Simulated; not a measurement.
**Run report: SnO2, molecular dynamics (part 4 of 4)**

Continued. System: SnO2 (I4₁/amd, 18 atoms in the cell). Method: DFT PBE, scalar-relativistic, plane waves, PAW, no spin polarisation; cutoff 420 eV, 2×2×2 k-mesh, Fermi–Dirac smearing of 0.02 eV. The structure derives from a Materials Project entry. Some settings of this run were made unusual or wrong on purpose.

Geometry of the input (Å; fractional positions):
```
-4.0001  -4.0001  0.0000
-2.0001  -2.0001  5.1237
-8.0003  4.0001  0.0000
Sn 0.0833  0.5000  0.8333
Sn 0.7500  0.5000  0.5000
Sn 0.4167  0.5000  0.1667
Sn 0.6667  0.0000  0.6667
Sn 0.3333  0.0000  0.3333
Sn 0.0000  0.0000  0.0000
O  0.8701  0.5930  0.6667
O  0.5368  0.5930  0.3333
O  0.2035  0.5930  1.0000
O  0.8799  0.9070  0.8333
O  0.5465  0.9070  0.5000
O  0.2132  0.9070  0.1667
O  0.4632  0.4070  0.6667
O  0.1299  0.4070  0.3333
O  0.7965  0.4070  1.0000
O  0.2868  0.0930  0.8333
O  0.9535  0.0930  0.5000
O  0.6201  0.0930  0.1667
```

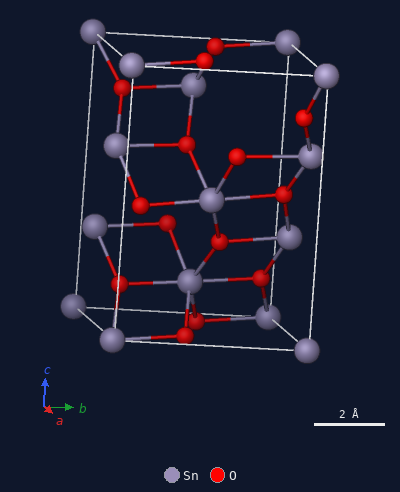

**Figure 1.** The geometry at step 26 of the log (ball-and-stick view of the cell of the calculation, seen slightly off an axis).

Trajectory as extended XYZ, continued:
```
18
Lattice="-4.0001 -4.0001 0.0000 -2.0001 -2.0001 5.1237 -8.0003 4.0001 0.0000" Properties=species:S:1:pos:R:3:forces:R:3 step=21 time_fs=168.0 energy=-42952.51648 temperature=106.2 pressure_GPa=5.70
Sn   -8.0227    2.0065    2.5662    0.3118  -0.1150   0.0597
Sn   -8.0322   -2.0123    2.5766    0.6872   0.3220  -0.2534
Sn   -4.0155   -2.0431    2.5491   -0.2694   0.8948  -0.2485
Sn   -7.9563    0.0074    0.0030   -0.5503  -0.1398   0.3509
Sn   -3.9758    0.0155    0.0214   -0.5657  -0.2849  -0.9641
Sn   -0.0166   -0.0193   -0.0202    0.3097   0.3707   0.4943
O   -10.0104   -1.8907    3.0644    0.2136  -0.1786  -0.3673
O    -6.0105   -2.0215    2.9655    0.0243  -0.1058   0.8389
O   -10.0154    2.0967    3.0638    0.0100  -0.2660  -0.6282
O   -11.9942   -1.9724    4.6496   -0.0724  -0.2278   0.1207
O    -7.9773   -1.8836    4.6584    0.1413  -0.1957  -0.1682
O    -4.0264   -1.9949    4.6473    0.4153  -0.1280  -0.1797
O    -7.8413    0.0046    2.0991   -0.4114   0.2563  -0.0165
O    -4.0046   -0.0134    2.0615   -0.1037   0.0289   0.5368
O   -11.9267    0.0150    2.0833   -0.0594  -0.7897  -0.2604
O    -8.0574    1.9870    0.4597   -0.0217   0.5088   0.3715
O    -7.9499   -1.9789    0.4811   -0.1453  -0.0939  -0.0273
O    -4.0552   -2.0126    0.4306    0.0860   0.1439   0.3408
18
Lattice="-4.0001 -4.0001 0.0000 -2.0001 -2.0001 5.1237 -8.0003 4.0001 0.0000" Properties=species:S:1:pos:R:3:forces:R:3 step=22 time_fs=176.0 energy=-42952.51389 temperature=106.4 pressure_GPa=5.95
Sn   -8.0136    2.0148    2.5797   -0.1225  -0.0396  -0.3093
Sn   -8.0294   -2.0143    2.5767    0.3380   0.5280  -0.3320
Sn   -4.0119   -2.0530    2.5318   -0.5557   1.0659   0.1454
Sn   -7.9596    0.0056    0.0164   -0.2856   0.2494   0.2391
Sn   -3.9851    0.0083    0.0224   -0.0299  -0.0821  -0.9716
Sn   -0.0188   -0.0165   -0.0246    0.2043   0.3414  -0.0068
O   -10.0399   -1.8806    3.0768    1.0613  -0.1502  -0.4120
O    -6.0352   -2.0244    3.0035    0.7508  -0.1027   0.3326
O   -10.0168    2.0904    3.0390    0.1366  -0.2677  -0.3491
O   -11.9954   -1.9704    4.6559   -0.1749  -0.2207   0.2133
O    -7.9554   -1.8758    4.6404   -0.7420  -0.1761   0.1684
O    -4.0208   -1.9876    4.6250    0.2113  -0.1175  -0.0977
O    -7.8421    0.0272    2.1061   -0.4146  -0.1955  -0.0939
O    -3.9994   -0.0050    2.0637   -0.2140  -0.1470   0.4821
O   -11.9646    0.0121    2.0470   -0.0108  -0.6698   0.1787
O    -8.0628    2.0064    0.4526    0.0585  -0.0326   0.4183
O    -7.9136   -1.9784    0.4735   -0.2101  -0.0319   0.1566
O    -4.0283   -2.0055    0.4332   -0.0007   0.0487   0.2377
18
Lattice="-4.0001 -4.0001 0.0000 -2.0001 -2.0001 5.1237 -8.0003 4.0001 0.0000" Properties=species:S:1:pos:R:3:forces:R:3 step=23 time_fs=184.0 energy=-42952.52695 temperature=110.6 pressure_GPa=6.14
Sn   -8.0051    2.0229    2.5916   -0.1764  -0.1686  -0.4625
Sn   -8.0249   -2.0136    2.5750    0.3650   0.5834  -0.3119
Sn   -4.0111   -2.0575    2.5153   -0.4465   0.7888   0.5163
Sn   -7.9644    0.0052    0.0310   -0.2238   0.6226  -0.0240
Sn   -3.9946    0.0007    0.0184    0.3223   0.2051  -0.5470
Sn   -0.0199   -0.0120   -0.0290    0.0489   0.1810  -0.5128
O   -10.0284   -1.8763    3.0734    0.7857  -0.1467  -0.2237
O    -6.0309   -2.0313    3.0544    0.6465  -0.0942  -0.3377
O   -10.0128    2.0738    3.0008    0.1355  -0.2616   0.0934
O   -12.0034   -1.9768    4.6705    0.0215  -0.1740   0.0566
O    -7.9622   -1.8748    4.6289   -0.7499  -0.1534   0.4607
O    -4.0070   -1.9849    4.5990   -0.0124  -0.0894   0.1284
O    -7.8590    0.0423    2.1096   -0.2970  -0.5231  -0.0609
O    -4.0024   -0.0022    2.0844   -0.2405  -0.1676   0.0923
O   -12.0030   -0.0167    2.0177    0.0341   0.2466   0.6311
O    -8.0660    2.0245    0.4616    0.1151  -0.6186   0.2070
O    -7.8855   -1.9792    0.4720   -0.2360  -0.0999   0.2514
O    -4.0016   -1.9966    0.4450   -0.0921  -0.1304   0.0433
18
Lattice="-4.0001 -4.0001 0.0000 -2.0001 -2.0001 5.1237 -8.0003 4.0001 0.0000" Properties=species:S:1:pos:R:3:forces:R:3 step=24 time_fs=192.0 energy=-42952.51018 temperature=102.9 pressure_GPa=6.17
Sn   -7.9976    2.0301    2.6012    0.1505  -0.4624  -0.4936
Sn   -8.0185   -2.0099    2.5717    0.6669   0.4279  -0.1088
Sn   -4.0127   -2.0578    2.5014   -0.1095   0.5906   0.8747
Sn   -7.9704    0.0080    0.0456   -0.2997   0.5950  -0.3095
Sn   -4.0024   -0.0058    0.0116    0.3288   0.4671   0.0181
Sn   -0.0208   -0.0064   -0.0362   -0.1108  -0.2034  -0.5968
O    -9.9866   -1.8776    3.0613   -0.3893  -0.1547  -0.0012
O    -6.0017   -2.0418    3.0923   -0.1619  -0.0710  -0.8355
O   -10.0036    2.0471    2.9661    0.0191  -0.2274   0.4611
O   -12.0105   -1.9900    4.6873    0.2637  -0.1255  -0.2041
O    -7.9978   -1.8797    4.6351    0.1958  -0.1568   0.4434
O    -3.9937   -1.9856    4.5780   -0.0662  -0.0704   0.3860
O    -7.8873    0.0371    2.1107   -0.1234  -0.4379   0.1246
O    -4.0146   -0.0059    2.1087   -0.1804  -0.0982  -0.2962
O   -12.0400   -0.0360    2.0127    0.0905   0.8174   0.6302
O    -8.0648    2.0188    0.4787    0.1295  -0.4636  -0.0091
O    -7.8666   -1.9838    0.4802   -0.2499  -0.1926   0.1609
O    -3.9783   -1.9926    0.4584   -0.1537  -0.2341  -0.2442
18
Lattice="-4.0001 -4.0001 0.0000 -2.0001 -2.0001 5.1237 -8.0003 4.0001 0.0000" Properties=species:S:1:pos:R:3:forces:R:3 step=25 time_fs=200.0 energy=-42952.47091 temperature=89.1 pressure_GPa=6.06
Sn   -7.9892    2.0349    2.6081    0.3523  -0.5902  -0.5741
Sn   -8.0086   -2.0039    2.5679    0.7435   0.0814   0.2211
Sn   -4.0149   -2.0551    2.4921    0.2001   0.6565   1.1220
Sn   -7.9779    0.0139    0.0585   -0.3079   0.1290  -0.5122
Sn   -4.0085   -0.0099    0.0048    0.3063   0.5311   0.3320
Sn   -0.0222   -0.0020   -0.0464   -0.1090  -0.5772  -0.2589
O    -9.9598   -1.8849    3.0492   -1.1080  -0.1531   0.2020
O    -5.9787   -2.0550    3.0979   -0.8057  -0.0221  -0.8072
O    -9.9937    2.0116    2.9492   -0.0774  -0.1491   0.6269
O   -12.0074   -2.0081    4.6962    0.2240  -0.0935  -0.3054
O    -8.0259   -1.8907    4.6585    0.9528  -0.1643   0.1112
O    -3.9830   -1.9890    4.5718   -0.1665  -0.0641   0.4468
O    -7.9204    0.0151    2.1166    0.0192  -0.0191   0.2528
O    -4.0339   -0.0134    2.1216   -0.0890  -0.0164  -0.4581
O   -12.0736   -0.0237    2.0321    0.1486   0.4054   0.2019
O    -8.0585    1.9951    0.4954    0.1179   0.2941  -0.0382
O    -7.8572   -1.9958    0.4945   -0.2482  -0.1079  -0.0892
O    -3.9610   -1.9977    0.4624   -0.1528  -0.1406  -0.4731
18
Lattice="-4.0001 -4.0001 0.0000 -2.0001 -2.0001 5.1237 -8.0003 4.0001 0.0000" Properties=species:S:1:pos:R:3:forces:R:3 step=26 time_fs=208.0 energy=-42952.51110 temperature=103.1 pressure_GPa=5.76
Sn   -7.9791    2.0366    2.6121    0.1408  -0.4659  -0.6443
Sn   -7.9948   -1.9975    2.5652    0.2257  -0.3291   0.5313
Sn   -4.0160   -2.0490    2.4887    0.2587   0.8008   1.1357
Sn   -7.9871    0.0204    0.0687   -0.0289  -0.3540  -0.6148
Sn   -4.0130   -0.0113   -0.0002    0.4664   0.3833   0.2596
Sn   -0.0242   -0.0005   -0.0580    0.0634  -0.6896   0.2193
O    -9.9758   -1.8981    3.0449   -0.4725  -0.1416   0.3485
O    -5.9868   -2.0691    3.0724   -0.6278   0.0494  -0.3490
O    -9.9868    1.9704    2.9565   -0.1145  -0.0355   0.5263
O   -11.9957   -2.0297    4.6933   -0.0675  -0.0556  -0.1570
O    -8.0173   -1.9080    4.6862    0.5475  -0.1440  -0.2693
O    -3.9786   -1.9949    4.5829   -0.4187  -0.0496   0.2101
O    -7.9528   -0.0077    2.1323    0.0798   0.4332   0.1066
O    -4.0565   -0.0215    2.1168   -0.0197   0.0415  -0.3722
O   -12.1014    0.0042    2.0592    0.1894  -0.4089  -0.2348
O    -8.0477    1.9828    0.5106    0.1067   0.7364   0.0000
O    -7.8574   -2.0120    0.5055   -0.2252   0.1894  -0.3030
O    -3.9496   -2.0082    0.4482   -0.1037   0.0396  -0.3929
18
Lattice="-4.0001 -4.0001 0.0000 -2.0001 -2.0001 5.1237 -8.0003 4.0001 0.0000" Properties=species:S:1:pos:R:3:forces:R:3 step=27 time_fs=216.0 energy=-42952.51753 temperature=105.5 pressure_GPa=5.57
Sn   -7.9682    2.0359    2.6127   -0.3663  -0.2821  -0.5995
Sn   -7.9799   -1.9929    2.5652   -0.6066  -0.5611   0.5588
Sn   -4.0158   -2.0386    2.4911    0.1011   0.6018   0.8794
Sn   -7.9964    0.0252    0.0758    0.2947  -0.4309  -0.5934
Sn   -4.0151   -0.0106   -0.0039    0.6857   0.1945   0.0296
Sn   -0.0259   -0.0027   -0.0684    0.1599  -0.5561   0.6915
O   -10.0100   -1.9167    3.0540    0.7615  -0.0937   0.3886
O    -6.0191   -2.0813    3.0334    0.2647   0.1060   0.1302
O    -9.9843    1.9278    2.9842   -0.1831   0.0858   0.1545
O   -11.9866   -2.0535    4.6844   -0.2934   0.0212   0.1127
O    -7.9875   -1.9308    4.7034   -0.4874  -0.0779  -0.4822
O    -3.9905   -2.0027    4.6021   -0.4788  -0.0063  -0.1366
O    -7.9821   -0.0137    2.1521    0.0865   0.5704  -0.2036
O    -4.0800   -0.0280    2.0976    0.0284   0.0806  -0.1310
O   -12.1219    0.0163    2.0773    0.2009  -0.5650  -0.4080
O    -8.0328    1.9989    0.5259    0.0892   0.3315  -0.1047
O    -7.8664   -2.0209    0.5047   -0.1976   0.4751  -0.2839
O    -3.9422   -2.0172    0.4188   -0.0593   0.1060  -0.0024
18
Lattice="-4.0001 -4.0001 0.0000 -2.0001 -2.0001 5.1237 -8.0003 4.0001 0.0000" Properties=species:S:1:pos:R:3:forces:R:3 step=28 time_fs=224.0 energy=-42952.47308 temperature=88.4 pressure_GPa=5.57
Sn   -7.9592    2.0338    2.6102   -0.5676  -0.1235  -0.3610
Sn   -7.9681   -1.9911    2.5682   -1.2455  -0.4693   0.3056
Sn   -4.0150   -2.0252    2.4982   -0.0333   0.0538   0.4732
Sn   -8.0041    0.0276    0.0798    0.3759  -0.2177  -0.5173
Sn   -4.0136   -0.0090   -0.0074    0.4996   0.1494  -0.1574
Sn   -0.0267   -0.0077   -0.0752    0.0166  -0.2864   1.1033
O   -10.0148   -1.9390    3.0781    1.0995  -0.0205   0.1973
O    -6.0412   -2.0894    2.9994    0.9488   0.1347   0.4151
O    -9.9888    1.8885    3.0178   -0.2594   0.2017  -0.3576
O   -11.9888   -2.0765    4.6798   -0.2242   0.1420   0.2108
O    -7.9765   -1.9567    4.7021   -0.7808   0.0004  -0.4482
O    -4.0208   -2.0108    4.6160   -0.0333   0.0628  -0.3435
O    -8.0080    0.0023    2.1640    0.1211   0.2443  -0.3938
O    -4.1023   -0.0314    2.0734    0.0927   0.1472   0.1143
O   -12.1346    0.0067    2.0796    0.1970  -0.0341  -0.3163
O    -8.0144    2.0278    0.5370    0.0372  -0.4360  -0.2867
O    -7.8829   -2.0115    0.4930   -0.1840   0.4072  -0.0415
O    -3.9371   -2.0221    0.3893   -0.0604   0.0440   0.4035
18
Lattice="-4.0001 -4.0001 0.0000 -2.0001 -2.0001 5.1237 -8.0003 4.0001 0.0000" Properties=species:S:1:pos:R:3:forces:R:3 step=29 time_fs=232.0 energy=-42952.45646 temperature=77.8 pressure_GPa=5.66
Sn   -7.9531    2.0310    2.6059   -0.2833   0.0444  -0.0125
Sn   -7.9628   -1.9918    2.5727   -1.1417  -0.2425   0.0086
Sn   -4.0144   -2.0115    2.5077    0.0098  -0.3729   0.0415
Sn   -8.0099    0.0290    0.0810    0.2779  -0.0009  -0.4624
Sn   -4.0095   -0.0065   -0.0117   -0.1465   0.2089  -0.2242
Sn   -0.0275   -0.0142   -0.0763   -0.2127  -0.0566   1.2927
O    -9.9772   -1.9621    3.1099    0.0953   0.0608  -0.2657
O    -6.0267   -2.0923    2.9815    0.5073   0.1686   0.4579
O   -10.0034    1.8570    3.0376   -0.1479   0.3117  -0.6676
O   -11.9997   -2.0939    4.6833    0.0372   0.2665   0.0047
O    -7.9957   -1.9826    4.6835    0.0462   0.0622  -0.1708
O    -4.0524   -2.0164    4.6166    0.6521   0.1289  -0.2768
O    -8.0293    0.0277    2.1608    0.2068  -0.2805  -0.3180
O    -4.1211   -0.0292    2.0536    0.1883   0.2314   0.2405
O   -12.1398   -0.0043    2.0697    0.1922   0.3051  -0.1187
O    -7.9946    2.0399    0.5372   -0.0302  -0.7756  -0.3576
O    -7.9066   -1.9864    0.4797   -0.1603  -0.0791   0.2435
O    -3.9343   -2.0253    0.3753   -0.0906   0.0194   0.5849
18
Lattice="-4.0001 -4.0001 0.0000 -2.0001 -2.0001 5.1237 -8.0003 4.0001 0.0000" Properties=species:S:1:pos:R:3:forces:R:3 step=30 time_fs=240.0 energy=-42952.40779 temperature=60.4 pressure_GPa=5.91
Sn   -7.9486    2.0284    2.6014   -0.1102   0.1585   0.1415
Sn   -7.9634   -1.9937    2.5773   -0.5716  -0.0773  -0.2657
Sn   -4.0138   -1.9997    2.5174    0.1912  -0.4515  -0.3763
Sn   -8.0142    0.0303    0.0799    0.2178  -0.0315  -0.5016
Sn   -4.0062   -0.0030   -0.0172   -0.4950   0.2086  -0.1410
Sn   -0.0293   -0.0210   -0.0707   -0.2645   0.0009   1.0813
O    -9.9359   -1.9828    3.1313   -1.0884   0.1343  -0.6547
O    -5.9926   -2.0887    2.9812   -0.4847   0.1891   0.3593
O   -10.0237    1.8375    3.0316    0.2427   0.4015  -0.5038
O   -12.0092   -2.1012    4.6871    0.1629   0.3367  -0.2657
O    -8.0130   -2.0060    4.6583    0.8479   0.0963   0.2089
O    -4.0588   -2.0171    4.6066    0.8659   0.1589   0.0466
O    -8.0426    0.0422    2.1452    0.2826  -0.5880  -0.0239
O    -4.1326   -0.0180    2.0430    0.2793   0.1924   0.2458
O   -12.1375   -0.0035    2.0553    0.1793   0.0779   0.0461
O    -7.9760    2.0221    0.5235   -0.0714  -0.3598  -0.2404
O    -7.9364   -1.9643    0.4757   -0.0869  -0.5634   0.3478
O    -3.9350   -2.0278    0.3840   -0.0969   0.1164   0.4958
```

Cost: the PBE dynamics run behind this (18 atoms in its input) took 98 s of wall time on 4 threads (processor not recorded). Launch command: `dft run input.yaml --threads 4 --pin off --max-ram 5120MiB --backend cpu --events-out ev --progress --plain --runs-dir out`. The program was a development build.
